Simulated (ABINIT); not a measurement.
## HfS2: single-point calculation

System: HfS2 (P-3m1, 3 atoms in the cell).
Method: Kohn-Sham DFT of a periodic cell, WC, JTH PAW PBE v2.0, no spin polarisation (ABINIT 10.8.3).

The structure derives from a Materials Project entry.

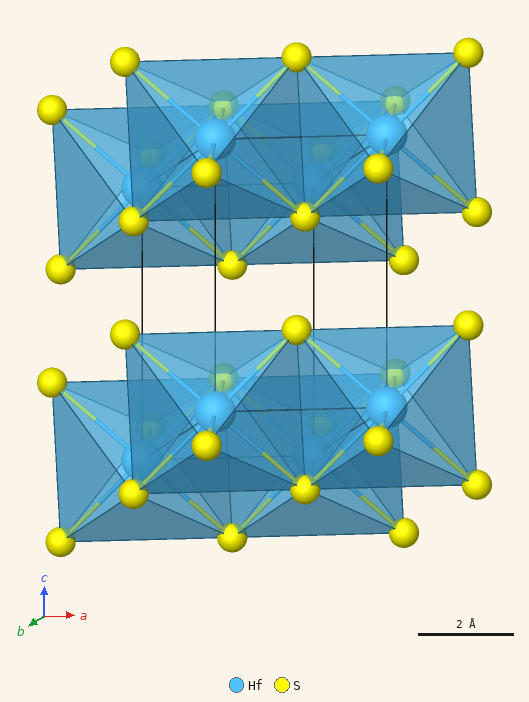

Figure 1. The structure (polyhedral view of the cell of the calculation, seen at an oblique angle; polyhedra are completed across the faces of the cell). An atom can appear more than once, as a periodic image.

Key numbers

```json
{"quantity": "outcome", "value": "converged"}
{"quantity": "space group (tolerance 0.01 Å)", "value": "P-3m1 (164)"}
{"quantity": "electrons treated", "value": "24"}
{"quantity": "free energy", "value": "−1929.8343 eV"}
{"quantity": "Fermi energy", "value": "1.628 eV"}
{"quantity": "gap on the k-point mesh", "value": "1.14 eV"}
{"quantity": "pressure", "value": "−1.50 GPa"}
{"quantity": "largest force (length of the vector)", "value": "0.035 eV/Å"}
{"quantity": "hardware", "value": "1 thread of AMD EPYC (Zen 5), 32 GiB of memory available, shared host"}
{"quantity": "wall time", "value": "33 s"}
{"quantity": "peak memory", "value": "0.19 GiB"}
```

Notes

Spin–orbit coupling is left out, which matters for Hf.

Input
```
# Pseudopotentials
pp_dirpath "./"
pseudos "Hf.GGA_PBE-JTH.xml, S.GGA_PBE-JTH.xml"

# Structure
acell 3*1.0
rprim
     6.8779684858     0.0000000000     0.0000000000
    -3.4389842429     5.9564954351     0.0000000000
     0.0000000000     0.0000000000    11.4433545989
ntypat 2
znucl 72 16
natom 3
typat 1 2 2
xcart
     0.0000000000     0.0000000000     0.0000000000
    -0.0000000003     3.9709969569     2.7011803942
     3.4389842432     1.9854984782     8.7421742047

# Plane-wave basis
ecut 653.073270 eV
pawecutdg 46.0
pawxcdev 0

# k points
kptopt 1
ngkpt 8 8 5
nshiftk 1
shiftk 0.0 0.0 0.0

# Exchange and correlation
ixc 23

# Bands and occupations
nband 16
occopt 3
tsmear 0.05 eV

# SCF cycle
nstep 100
tolvrs 1.0e-9

# Output
iomode 3
prtwf 0
prteig 0
prtebands 0
enunit 1
prtden 1
prtvha 1
prtvclmb 1
prtpot 1
```

Run as:
```bash
abinit run.abi > log 2>&1
```

Output
```
.Version 10.8.3 of ABINIT
 Symmetries : space group P-3 m 1 (#164); Bravais hP (primitive hexag.)
================================================================================
 Values of the parameters that define the memory need of the present run
     intxc =       0    ionmov =       0      iscf =      17    lmnmax =      18
     lnmax =       6     mgfft =      54  mpssoang =       3    mqgrid =    3494
     natom =       3  nloc_mem =       2    nspden =       1   nspinor =       1
    nsppol =       1      nsym =      12    n1xccc =       1    ntypat =       2
    occopt =       3   xclevel =       2
       mpw =        2660          nfft =       55296          nkpt =          40
 PAW method is used; the additional fine FFT grid is defined by:
   mgfftf=        72    nfftf =    145800
================================================================================
================================================================================

--------------------------------------------------------------------------------
------------- Echo of variables that govern the present computation ------------
--------------------------------------------------------------------------------
 -outvars: echo values of preprocessed input variables --------
            acell      1.0000000000E+00  1.0000000000E+00  1.0000000000E+00 Bohr
              amu      1.78490000E+02  3.20660000E+01
             ecut      2.40000000E+01 Hartree
           enunit           1
              ixc          23
         kptrlatt        8    0    0      0    8    0      0    0    5
          kptrlen      5.50237479E+01
            natom           3
            nband          16
            ngfft          32      32      54
          ngfftdg          45      45      72
             nkpt          40
            nstep         100
             nsym          12
           ntypat           2
           occopt           3
        pawecutdg      4.60000000E+01 Hartree
         pawxcdev           0
        prtebands           0
           prteig           0
           prtpot           1
         prtvclmb           1
           prtvha           1
            prtwf           0
            rprim      6.8779684858E+00  0.0000000000E+00  0.0000000000E+00
                      -3.4389842429E+00  5.9564954351E+00  0.0000000000E+00
                       0.0000000000E+00  0.0000000000E+00  1.1443354599E+01
          spgroup         164
           tolvrs      1.00000000E-09
           tsmear      1.83746611E-03 Hartree
            typat      1  2  2
           useylm           1
           xangst      0.0000000000E+00  0.0000000000E+00  0.0000000000E+00
                      -6.7347316197E-17  2.1013610926E+00  1.4294031062E+00
                       1.8198320888E+00  1.0506805463E+00  4.6261593597E+00
            xcart      0.0000000000E+00  0.0000000000E+00  0.0000000000E+00
                      -1.2726798293E-16  3.9709969567E+00  2.7011803942E+00
                       3.4389842429E+00  1.9854984784E+00  8.7421742047E+00
             xred      0.0000000000E+00  0.0000000000E+00  0.0000000000E+00
                       3.3333333333E-01  6.6666666667E-01  2.3604795000E-01
                       6.6666666667E-01  3.3333333333E-01  7.6395205000E-01
            znucl       72.00000   16.00000

================================================================================

 chkinp: Checking input parameters for consistency.

================================================================================
== DATASET  1 ==================================================================

--- !DatasetInfo
iteration_state: {dtset: 1, }
dimensions: {natom: 3, nkpt: 40, mband: 16, nsppol: 1, nspinor: 1, nspden: 1, mpw: 2660, }
cutoff_energies: {ecut:  24.0, pawecutdg:  46.0, }
electrons: {nelect:   2.40000000E+01, charge:   0.00000000E+00, occopt:   3.00000000E+00, tsmear:   1.83746611E-03, }
meta: {optdriver: 0, ionmov: 0, optcell: 0, iscf: 17, paral_kgb: 0, }
...

 Exchange-correlation functional for the present dataset will be:
  GGA: Wu Cohen functional - ixc=23
  Z. Wu and R. E. Cohen, PRB 73, 235116 (2006)

 Real(R)+Recip(G) space primitive vectors, cartesian coordinates (Bohr,Bohr^-1):
 R(1)=  6.8779685  0.0000000  0.0000000  G(1)=  0.1453918  0.0839420  0.0000000
 R(2)= -3.4389842  5.9564954  0.0000000  G(2)=  0.0000000  0.1678840  0.0000000
 R(3)=  0.0000000  0.0000000 11.4433546  G(3)=  0.0000000  0.0000000  0.0873870
 Unit cell volume ucvol=  4.6881808E+02 bohr^3
 Angles (23,13,12)=  9.00000000E+01  9.00000000E+01  1.20000000E+02 degrees

 Coarse grid specifications (used for wave-functions):

 getcut: wavevector=  0.0000  0.0000  0.0000  ngfft=  32  32  54
         ecut(hartree)=     24.000   => boxcut(ratio)=   2.10969

 Fine grid specifications (used for densities):

 getcut: wavevector=  0.0000  0.0000  0.0000  ngfft=  45  45  72
         ecut(hartree)=     46.000   => boxcut(ratio)=   2.06080

--- Pseudopotential description ------------------------------------------------
- pspini: atom type   1  psp file is ./Hf.GGA_PBE-JTH.xml
 Pseudopotential format is: paw10
 basis_size (lnmax)=  6 (lmn_size= 18), orbitals=   0   0   1   1   2   2
 Spheres core radius: rc_sph= 2.41119446
 Shapefunction is SIN type: shapef(r)=[sin(pi*r/rshp)/(pi*r/rshp)]**2
 Radius for shape functions =  2.41119446
 Compensation charge density is not taken into account in XC energy/potential

- pspini: atom type   2  psp file is ./S.GGA_PBE-JTH.xml
 Pseudopotential format is: paw10
 basis_size (lnmax)=  4 (lmn_size=  8), orbitals=   0   0   1   1
 Spheres core radius: rc_sph= 1.90380259
 Shapefunction is SIN type: shapef(r)=[sin(pi*r/rshp)/(pi*r/rshp)]**2
 Radius for shape functions =  1.40128485
 Compensation charge density is not taken into account in XC energy/potential

   2.38316008E+03                                ecore*ucvol(ha*bohr**3)
--------------------------------------------------------------------------------

================================================================================

--- !BeginCycle
iteration_state: {dtset: 1, }
solver: {iscf: 17, nstep: 100, nline: 4, wfoptalg: 10, }
tolerances: {tolvrs: 1.00E-09, }
...

     iter   Etot(hartree)      deltaE(h)  residm     nres2
 ETOT  1  -69.974119448047    -6.997E+01 4.732E+00 3.310E+00
 ETOT  2  -70.934545297918    -9.604E-01 7.611E-02 3.256E+00
 ETOT  3  -70.919620210332     1.493E-02 5.558E-02 3.755E-01
 ETOT  4  -70.919980670708    -3.605E-04 5.923E-03 4.832E-02
 ETOT  5  -70.920072126163    -9.146E-05 2.535E-03 3.738E-03
 ETOT  6  -70.920093459284    -2.133E-05 3.277E-03 1.188E-03
 ETOT  7  -70.920099520071    -6.061E-06 3.254E-03 1.108E-04
 ETOT  8  -70.920100774490    -1.254E-06 3.613E-03 4.208E-05
 ETOT  9  -70.920102093739    -1.319E-06 2.244E-03 3.586E-06
 ETOT 10  -70.920102131142    -3.740E-08 1.638E-03 5.178E-07
 ETOT 11  -70.920102131530    -3.880E-10 7.863E-04 1.480E-07
 ETOT 12  -70.920102132789    -1.259E-09 5.208E-04 1.496E-08
 ETOT 13  -70.920102132762     2.665E-11 5.180E-04 2.306E-09
 ETOT 14  -70.920102132785    -2.279E-11 3.997E-04 2.081E-10

 At SCF step   14       nres2   =  2.08E-10 < tolvrs=  1.00E-09 =>converged.

 Cartesian components of stress tensor (hartree/bohr^3)
  sigma(1 1)=  6.88830715E-05  sigma(3 2)=  0.00000000E+00
  sigma(2 2)=  6.88830716E-05  sigma(3 1)=  0.00000000E+00
  sigma(3 3)=  1.50095959E-05  sigma(2 1)=  0.00000000E+00

--- !ResultsGS
iteration_state: {dtset: 1, }
comment   : Summary of ground state results
lattice_vectors:
- [  6.8779685,   0.0000000,   0.0000000, ]
- [ -3.4389842,   5.9564954,   0.0000000, ]
- [  0.0000000,   0.0000000,  11.4433546, ]
lattice_lengths: [   6.87797,    6.87797,   11.44335, ]
lattice_angles: [ 90.000,  90.000, 120.000, ] # degrees, (23, 13, 12)
lattice_volume:   4.6881808E+02
convergence: {deltae: -2.279E-11, res2:  2.081E-10, residm:  3.997E-04, diffor: null, }
etotal    :  -7.09201021E+01
entropy   :   0.00000000E+00
fermie    :   5.98284510E-02
cartesian_stress_tensor: # hartree/bohr^3
- [  6.88830715E-05,   0.00000000E+00,   0.00000000E+00, ]
- [  0.00000000E+00,   6.88830716E-05,   0.00000000E+00, ]
- [  0.00000000E+00,   0.00000000E+00,   1.50095959E-05, ]
pressure_GPa:  -1.4983E+00
xred      :
- [  0.0000E+00,   0.0000E+00,   0.0000E+00, Hf]
- [  3.3333E-01,   6.6667E-01,   2.3605E-01,  S]
- [  6.6667E-01,   3.3333E-01,   7.6395E-01,  S]
cartesian_forces: # hartree/bohr
- [  5.21984600E-29,  -3.01367949E-29,  -0.00000000E+00, ]
- [ -6.52480750E-29,  -7.53419874E-30,  -6.80921330E-04, ]
- [  1.30496150E-29,   3.76709937E-29,   6.80921330E-04, ]
force_length_stats: {min:   6.02735899E-29, max:   6.80921330E-04, mean:   4.53947554E-04, }
...

 Integrated electronic density in atomic spheres:
 ------------------------------------------------
 Atom  Sphere_radius  Integrated_density
    1        2.41119          9.41356947
    2        1.90380          3.59286102
    3        1.90380          3.59286102

================================================================================

 ----iterations are completed or convergence reached----

 Mean square residual over all n,k,spin=   20.151E-07; max=  39.973E-05
 reduced coordinates (array xred) for    3 atoms
       0.000000000000      0.000000000000      0.000000000000
       0.333333333333      0.666666666667      0.236047950001
       0.666666666667      0.333333333333      0.763952049999
 rms dE/dt=  3.6732E-03; max dE/dt=  7.7920E-03; dE/dt below (all hartree)
    1       0.000000000000      0.000000000000      0.000000000000
    2       0.000000000000     -0.000000000000      0.007792024236
    3       0.000000000000     -0.000000000000     -0.007792024236

 cartesian coordinates (angstrom) at end:
    1      0.00000000000000     0.00000000000000     0.00000000000000
    2     -0.00000000000000     2.10136109264286     1.42940310617890
    3      1.81983208876259     1.05068054632143     4.62615935973286

 cartesian forces (hartree/bohr) at end:
    1      0.00000000000000    -0.00000000000000    -0.00000000000000
    2     -0.00000000000000    -0.00000000000000    -0.00068092133028
    3      0.00000000000000     0.00000000000000     0.00068092133028
 frms,max,avg= 3.2098939E-04 6.8092133E-04   0.000E+00  0.000E+00  0.000E+00 h/b

 cartesian forces (eV/Angstrom) at end:
    1      0.00000000000000    -0.00000000000000    -0.00000000000000
    2     -0.00000000000000    -0.00000000000000    -0.03501438261538
    3      0.00000000000000     0.00000000000000     0.03501438261538
 frms,max,avg= 1.6505938E-02 3.5014383E-02   0.000E+00  0.000E+00  0.000E+00 e/A
 length scales=  1.000000000000  1.000000000000  1.000000000000 bohr
              =  0.529177210544  0.529177210544  0.529177210544 angstroms
 Fermi (or HOMO) energy (eV) =   1.62802   Average Vxc (eV)=  -9.76530
 Eigenvalues (   eV  ) for nkpt=  40  k points:
 kpt#   1, nband= 16, wtk=  0.00313, kpt=  0.0000  0.0000  0.0000 (reduced coord)
 -60.91567  -29.56957  -29.45769  -29.45769  -11.93473  -10.26753   -3.51458   -1.68881
  -1.68881    0.99476    1.03001    1.03001    3.02571    3.02571    3.69399    6.40961
 prteigrs : prtvol=0 or 1, do not print more k-points.

--- !EnergyTerms
iteration_state     : {dtset: 1, }
comment             : Components of total free energy in Hartree
kinetic             :  1.41435536879953E+01
hartree             :  1.75918434314879E+01
xc                  : -1.63433669705263E+01
Ewald energy        : -4.65583702365569E+01
psp_core            :  5.08333655764176E+00
local_psp           : -2.90267862164912E+01
PAW spherical_terms : -1.58103164668170E+01
internal            : -7.09201062132663E+01
'-kT*entropy'       : -3.23594810318717E-08
total_energy        : -7.09201062456258E+01
total_energy_eV     : -1.92983440365573E+03
...

--- !EnergyTermsDC
iteration_state     : {dtset: 1, }
comment             : '"Double-counting" decomposition of free energy'
band_energy         : -1.31632433388895E+01
Ewald energy        : -4.65583702365569E+01
psp_core            :  5.08333655764176E+00
xc_dc               : -2.24079184648779E+01
PAW spherical_terms :  6.12609338225731E+00
internal            : -7.09201021004253E+01
'-kT*entropy'       : -3.23594810318717E-08
total_energy_dc     : -7.09201021327847E+01
total_energy_dc_eV  : -1.92983429173963E+03
...

--- !EnergyTermsWithPAWCore
iteration_state     : {dtset: 1, }
comment             : 'Components of total free energy, including PAW core contributions'
Total energy        : -1.58754632999644E+04
Total energy DC     : -1.58754632958516E+04
Total energy (eV)   : -4.31993363689228E+05
Total energy DC (eV): -4.31993363577312E+05
...

 Cartesian components of stress tensor (hartree/bohr^3)
  sigma(1 1)=  6.88830715E-05  sigma(3 2)=  0.00000000E+00
  sigma(2 2)=  6.88830716E-05  sigma(3 1)=  0.00000000E+00
  sigma(3 3)=  1.50095959E-05  sigma(2 1)=  0.00000000E+00

-Cartesian components of stress tensor (GPa)         [Pressure= -1.4983E+00 GPa]
- sigma(1 1)=  2.02660993E+00  sigma(3 2)=  0.00000000E+00
- sigma(2 2)=  2.02660993E+00  sigma(3 1)=  0.00000000E+00
- sigma(3 3)=  4.41597557E-01  sigma(2 1)=  0.00000000E+00

== END DATASET(S) ==============================================================
================================================================================

 -outvars: echo values of variables after computation  --------
            acell      1.0000000000E+00  1.0000000000E+00  1.0000000000E+00 Bohr
           etotal     -7.0920102133E+01
            fcart      5.2198460029E-29 -3.0136794949E-29 -0.0000000000E+00
                      -6.5248075036E-29 -7.5341987373E-30 -6.8092133028E-04
                       1.3049615007E-29  3.7670993687E-29  6.8092133028E-04
            rprim      6.8779684858E+00  0.0000000000E+00  0.0000000000E+00
                      -3.4389842429E+00  5.9564954351E+00  0.0000000000E+00
                       0.0000000000E+00  0.0000000000E+00  1.1443354599E+01
           strten      6.8883071455E-05  6.8883071571E-05  1.5009595890E-05
                       0.0000000000E+00  0.0000000000E+00  0.0000000000E+00
           xangst      0.0000000000E+00  0.0000000000E+00  0.0000000000E+00
                      -6.7347316197E-17  2.1013610926E+00  1.4294031062E+00
                       1.8198320888E+00  1.0506805463E+00  4.6261593597E+00
             xred      0.0000000000E+00  0.0000000000E+00  0.0000000000E+00
                       3.3333333333E-01  6.6666666667E-01  2.3604795000E-01
                       6.6666666667E-01  3.3333333333E-01  7.6395205000E-01
 Calculation completed.
```
